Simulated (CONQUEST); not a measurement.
## CoO: molecular dynamics (part 1 of 2)

CoO (Fm-3m, 4 atoms in the cell), computed with Kohn-Sham DFT of a periodic cell, LDA-VWN, PseudoDojo NC LDA, spin-polarised (CONQUEST 1.3).

The structure derives from an entry of the Crystallography Open Database.

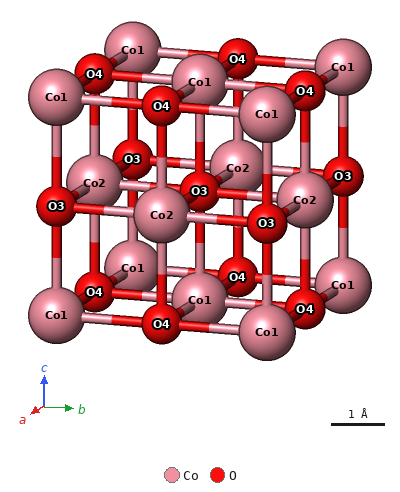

*The starting structure (ball-and-stick view of the cell 2 times as large as that of the calculation, set on its symmetry axes, seen slightly off an axis; atoms are numbered from 1 in the order of the input).*

Input:
```
IO.Title CoO
IO.Coordinates coords.dat
IO.FractionalAtomicCoords F
IO.Iprint 2
IO.Iprint_init 1
General.NumberOfSpecies 2
General.PseudopotentialType hamann
General.FunctionalType -1007
General.DifferentFunctional T
AtomMove.TypeOfRun md
Grid.GridCutoff 100
DM.SolutionMethod diagon
Diag.MPMesh T
Diag.GammaCentred F
Diag.MPMeshX 5
Diag.MPMeshY 5
Diag.MPMeshZ 4
Diag.kT 0.00183747
minE.SCTolerance 1e-5
SC.MaxIters 100
IO.AtomChargeOutput T
Spin.SpinPolarised T
Spin.FixSpin F
SC.LinearMixingFactor 0.3
SC.MaxPulay 8
AtomMove.NumSteps 20
AtomMove.WriteExtXYZ T
AtomMove.OutputFreq 1
AtomMove.WriteXSF F
AtomMove.IonTemperature 1000
AtomMove.Timestep 2
MD.Ensemble nvt
General.RNGSeed 732
MD.Thermostat nhc
MD.tauT 50
%block ChemicalSpeciesLabel
1 58.930 Co
2 16.000 O
%endblock
```

Hardware: 1 thread of AMD EPYC (Zen 5), 16 GiB of memory available, shared host.

Run as:
```bash
Conquest
```

Output:
```
Simulation cell dimensions:     5.6964 a0 x     5.6964 a0 x     8.0559 a0

      Atomic coordinates (a0)
         Atom         X         Y         Z  Species
            1    0.0000    0.0000    0.0000        1
            2    2.8482    2.8482    4.0280        1
            3    0.0000    0.0000    4.0280        2
            4    2.8482    2.8482    0.0000        2

         Monkhorst-Pack mesh:   5 x   5 x   4
         Monkhorst-Pack mesh shift:     0.000000   0.000000   0.000000
        This calculation includes non-local pseudopotentials,
         with a maximum core radius of      6.70341577

    Job title: CoO
    Job to be run: NVT MD run for    20 steps
      Initial ion temperature:  1000.000K

    Ground state search:
      Support functions represented with PAO basis
      1:1 PAO to SF mapping
      Spin-polarised electrons; population difference free
      Solving for the K matrix using diagonalisation
      Using Fermi-Dirac smearing

    Integration grid size:     32 x   32 x   40

    Integration grid spacing:  0.178 a0 x 0.178 a0 x 0.201 a0

    Number of species:  2
    --------------------------------------------------------
    |   #  mass (au)  Charge (e)  SF Rad (a0)  NSF  Label  |
    --------------------------------------------------------
    |   1     58.930      17.000        7.049   10  Co     |
    |   2     16.000       6.000        5.236    4  O      |
    --------------------------------------------------------
          SCF tolerance:                 0.00001000
          SCF iterations:               100

    LibXC version:  6. 2. 2
    Using the LDA functional Slater exchange
    Using the LDA functional Vosko, Wilk & Nusair (VWN5)

           radial cut-off to be used is taken to be max PAO cut-off radius for this species:    6.703416

           greatest ang. mom. for making density from PAOs:  2

           radial cut-off to be used is taken to be max PAO cut-off radius for this species:    4.856058

           greatest ang. mom. for making density from PAOs:  1
    Minimum blocs/proc is      640. Maximum blocs/proc is      640
    set_atom_dens: In set_atomic_density, electrons (spin=1):      23.000000000000
    set_atom_dens: In set_atomic_density, electrons (spin=2):      23.000000000000
 matrix_size & matrix_size_padH =           28          28

    Screened ion int: energy:    -268.924282007699 Ha

    md_run: starting MD run with     20 steps
    init_md: MD ensemble is nvt
    init_vel: initial kinetic energy is    1000.000 K
    init_thermo: starting
    init_nhc: Parameters:
       Number of NHC thermostats n_nhc =          5
       NHC velocity drag factor t_drag =      1.00000000
       Multiple time step order  n_mts =          1
       Yoshida-Suzuki order      n_ys  =          1
      YS time steps:          2.00
      ion  NHC masses:    2.406453    0.200538    0.200538    0.200538    0.200538
    init_thermo: Thermostat type: nhc
    init_thermo: Extended system: T
    init_thermo:Target temperature        T_ext =    1000.00
    init_thermo:Coupling time period      tau_T =      50.00
    init_baro:Barostat type:   none
    init_baro:Extended system: T
      PulayMixSC: Starting Pulay mixing, A_up =  0.300 A_dn =  0.300
      PulayMixSC: Spin populations are to be relaxed.
          Harris-Foulkes Energy            :      -337.030152150224126 Ha
          Free Energy (E-TS)               :      -337.032080251767752 Ha
      PulayMixSC: Pulay iteration     1 residual:              0.10752E-01
          Harris-Foulkes Energy            :      -336.940899431035348 Ha
          Free Energy (E-TS)               :      -336.942618918797905 Ha
      PulayMixSC: Pulay iteration     2 residual:              0.67367E-02
          Harris-Foulkes Energy            :      -336.881887607441740 Ha
          Free Energy (E-TS)               :      -336.886665175380699 Ha
      PulayMixSC: Pulay iteration     3 residual:              0.16979E-02
          Harris-Foulkes Energy            :      -336.876742239452085 Ha
          Free Energy (E-TS)               :      -336.880606282590520 Ha
      PulayMixSC: Pulay iteration     4 residual:              0.31291E-03
          Harris-Foulkes Energy            :      -336.876521399169746 Ha
          Free Energy (E-TS)               :      -336.880386980682317 Ha
      PulayMixSC: Pulay iteration     5 residual:              0.11604E-03
          Harris-Foulkes Energy            :      -336.876568028503073 Ha
          Free Energy (E-TS)               :      -336.880384254664136 Ha
      PulayMixSC: Pulay iteration     6 residual:              0.31433E-04
          Harris-Foulkes Energy            :      -336.876552251103192 Ha
          Free Energy (E-TS)               :      -336.880382875925534 Ha
      PulayMixSC: Pulay iteration     7 residual:              0.95672E-05
      PulayMixSC: Reached SCF tolerance of  0.95672E-05 after      7 iterations
      | Number of electrons (u/d)=        22.999996       22.999996
      | GS Energy as E-(1/2)TS   =      -336.878467563514334 Ha
      | Free Energy as E-TS      =      -336.880382875925534 Ha
      |* Harris-Foulkes energy   =      -336.876552251103192 Ha
      |* DFT total energy        =      -336.876551996219860 Ha

      force: Maximum force :        0.00000000(Ha/a0) on atom         2 in z direction
      force: Force Residual:        0.00000000 Ha/a0
      force: Total stress:         19.61246880    19.61246880    17.88357285 GPa
      force: Average pressure:    -19.03617015 GPa

      get_E_and_F: Change in energy during last step of electronic optimisation:  0.15777E-04

    MD step:      0 KE:         0.01900059 Ha IntEnergy:        -336.87655225 Ha TotalEnergy:        -336.85755166 Ha
    Ionic temperature       :   1000.00000000 K
    write_md_data: starting

    md_run: iteration     1
    integrate_pt: first call
    update_pos_and_box: starting

    Screened ion int: energy:    -268.921626503007 Ha

      PulayMixSC: Starting Pulay mixing, A_up =  0.300 A_dn =  0.300
      PulayMixSC: Spin populations are to be relaxed.
          Harris-Foulkes Energy            :      -336.876846919182867 Ha
          Free Energy (E-TS)               :      -336.880571839283277 Ha
      PulayMixSC: Pulay iteration     1 residual:              0.25030E-03
          Harris-Foulkes Energy            :      -336.879002115019830 Ha
          Free Energy (E-TS)               :      -336.882515270862768 Ha
      PulayMixSC: Pulay iteration     2 residual:              0.29943E-02
          Harris-Foulkes Energy            :      -336.876827656076784 Ha
          Free Energy (E-TS)               :      -336.880531779316925 Ha
      PulayMixSC: Pulay iteration     3 residual:              0.21036E-03
          Harris-Foulkes Energy            :      -336.876778805028039 Ha
          Free Energy (E-TS)               :      -336.880506647865843 Ha
[... 155 further cycles ...]
      PulayMixSC: Pulay iteration     9 residual:              0.31207E-05
      PulayMixSC: Reached SCF tolerance of  0.31207E-05 after      9 iterations
      | Number of electrons (u/d)=        23.000003       23.000003
      | GS Energy as E-(1/2)TS   =      -336.870373724454453 Ha
      | Free Energy as E-TS      =      -336.871138563853435 Ha
      |* Harris-Foulkes energy   =      -336.869608885055413 Ha
      |* DFT total energy        =      -336.869608855760021 Ha

      force: Maximum force :        0.04293913(Ha/a0) on atom         3 in z direction
      force: Force Residual:        0.03230398 Ha/a0
      force: Total stress:          6.82637477     8.24986818   -13.55874582 GPa
      force: Average pressure:     -0.50583238 GPa

      get_E_and_F: Change in energy during last step of electronic optimisation:  0.54106E-06
    integrate_pt: second call

    MD step:     19 KE:         0.01728490 Ha IntEnergy:        -336.86960889 Ha TotalEnergy:        -336.85232398 Ha
    Ionic temperature       :    909.70349251 K
    Maximum force:               0.04293913 Ha/a0
    Force Residual:              0.03230398 Ha/a0
    Energy change:               0.00141774 Ha
    Conserved quantity H'   :   -336.85050434 Ha
    Components of conserved quantity
    Kinetic energy          :      0.01728490 Ha
    Potential energy        :   -336.86960889 Ha
    Nose-Hoover energy      :      0.00267760 Ha

      Simulation cell dimensions:     5.6964 a0 x     5.6964 a0 x     8.0559 a0

      Atomic coordinates (a0)
         Atom         X         Y         Z  Species
            1    0.0985    0.0921    0.0747        1
            2    2.6120    2.7152    4.2404        1
            3    0.3798    0.0840    3.3592        2
            4    2.9751    2.9144    7.6659        2
    get_T_and_KE: KE:     0.016862 Ha
    get_T_and_KE: T:    887.428297 K
    get_P_and_stress:  P:     0.759353 GPa
    get_P_and_stress: PV:     0.000000 Ha
    write_md_data: starting

    md_run: iteration    20
    integrate_pt: first call
    update_pos_and_box: starting

    Screened ion int: energy:    -268.578189496886 Ha

      PulayMixSC: Starting Pulay mixing, A_up =  0.300 A_dn =  0.300
      PulayMixSC: Spin populations are to be relaxed.
          Harris-Foulkes Energy            :      -336.868386154977316 Ha
          Free Energy (E-TS)               :      -336.869953599496114 Ha
      PulayMixSC: Pulay iteration     1 residual:              0.14014E-02
          Harris-Foulkes Energy            :      -336.921315731123059 Ha
          Free Energy (E-TS)               :      -336.923152689947472 Ha
      PulayMixSC: Pulay iteration     2 residual:              0.11905E-01
          Harris-Foulkes Energy            :      -336.867877994816354 Ha
          Free Energy (E-TS)               :      -336.869373861911697 Ha
      PulayMixSC: Pulay iteration     3 residual:              0.49230E-03
          Harris-Foulkes Energy            :      -336.867673243127626 Ha
          Free Energy (E-TS)               :      -336.869214929436453 Ha
      PulayMixSC: Pulay iteration     4 residual:              0.14889E-03
          Harris-Foulkes Energy            :      -336.867658898082027 Ha
          Free Energy (E-TS)               :      -336.869195898676196 Ha
      PulayMixSC: Pulay iteration     5 residual:              0.92513E-04
          Harris-Foulkes Energy            :      -336.867651718868274 Ha
          Free Energy (E-TS)               :      -336.869189751852218 Ha
      PulayMixSC: Pulay iteration     6 residual:              0.36159E-04
          Harris-Foulkes Energy            :      -336.867649363071791 Ha
          Free Energy (E-TS)               :      -336.869188621454896 Ha
      PulayMixSC: Pulay iteration     7 residual:              0.10412E-04
          Harris-Foulkes Energy            :      -336.867649425327102 Ha
          Free Energy (E-TS)               :      -336.869188473877614 Ha
      PulayMixSC: Pulay iteration     8 residual:              0.12692E-04
          Harris-Foulkes Energy            :      -336.867649047000725 Ha
          Free Energy (E-TS)               :      -336.869188459901466 Ha
      PulayMixSC: Pulay iteration     9 residual:              0.21831E-05
      PulayMixSC: Reached SCF tolerance of  0.21831E-05 after      9 iterations
      | Number of electrons (u/d)=        23.000007       23.000007
      | GS Energy as E-(1/2)TS   =      -336.868418753451067 Ha
      | Free Energy as E-TS      =      -336.869188459901466 Ha
      |* Harris-Foulkes energy   =      -336.867649047000725 Ha
      |* DFT total energy        =      -336.867649031065298 Ha

      force: Maximum force :        0.05509674(Ha/a0) on atom         3 in z direction
      force: Force Residual:        0.03808833 Ha/a0
      force: Total stress:          6.28953819     7.99406409   -15.54808522 GPa
      force: Average pressure:      0.42149432 GPa

      get_E_and_F: Change in energy during last step of electronic optimisation:  0.37833E-06
    integrate_pt: second call

    MD step:     20 KE:         0.01445425 Ha IntEnergy:        -336.86764905 Ha TotalEnergy:        -336.85319480 Ha
    Ionic temperature       :    760.72606870 K
    Maximum force:               0.05509674 Ha/a0
    Force Residual:              0.03808833 Ha/a0
    Energy change:               0.00195984 Ha
    Conserved quantity H'   :   -336.85051721 Ha
    Components of conserved quantity
    Kinetic energy          :      0.01445425 Ha
    Potential energy        :   -336.86764905 Ha
    Nose-Hoover energy      :      0.00361785 Ha

      Simulation cell dimensions:     5.6964 a0 x     5.6964 a0 x     8.0559 a0

      Atomic coordinates (a0)
         Atom         X         Y         Z  Species
            1    0.1050    0.0990    0.0800        1
            2    2.5976    2.7073    4.2350        1
            3    0.3878    0.0769    3.3090        2
            4    2.9963    2.9254    7.7166        2
    get_T_and_KE: KE:     0.014023 Ha
    get_T_and_KE: T:    738.024350 K
    get_P_and_stress:  P:     1.473678 GPa
    get_P_and_stress: PV:     0.000000 Ha
    write_md_data: starting

    BIBLIOGRAPHY: Please consider citing the following references in the conquest.bib file

    CONQUEST:         Bowler2002pt, Miyazaki2004, Nakata2020
    Basis:            Bowler2019
    DM:               Bowler:2006xr
    Pseudopotentials: Hamann2013, Bowler2019
    MD:               Arita2014, Martyna1996, Hirakawa2017
    XC references from LibXC:
      P. A. M. Dirac.,  Math. Proc. Cambridge Philos. Soc. 26, 376 (1930)

    Warnings written to file Conquest_warnings; please check
```

File coords.dat:
```
    5.6963832642     0.0000000000     0.0000000000
    0.0000000000     5.6963832642     0.0000000000
    0.0000000000     0.0000000000     8.0559024693
4
  0.0000000000   0.0000000000   0.0000000000 1 T T T
  2.8481916321   2.8481916321   4.0279512346 1 T T T
  0.0000000000   0.0000000000   4.0279512346 2 T T T
  2.8481916321   2.8481916321   0.0000000000 2 T T T
```

File coord_next.dat:
```
      5.69638326419999963      0.00000000000000000      0.00000000000000000
      0.00000000000000000      5.69638326419999963      0.00000000000000000
      0.00000000000000000      0.00000000000000000      8.05590246929999942
       4
      0.10500782244267733      0.09899470561203869      0.08003750854689513     1  T  T  T
      2.59759573623493267      2.70734521877965273      4.23498605293559738     1  T  T  T
      0.38775287142790760      0.07686079272204105      3.30901307667240774     2  T  T  T
      2.99634329953640322      2.92537460210806666      7.71664955741911118     2  T  T  T
```
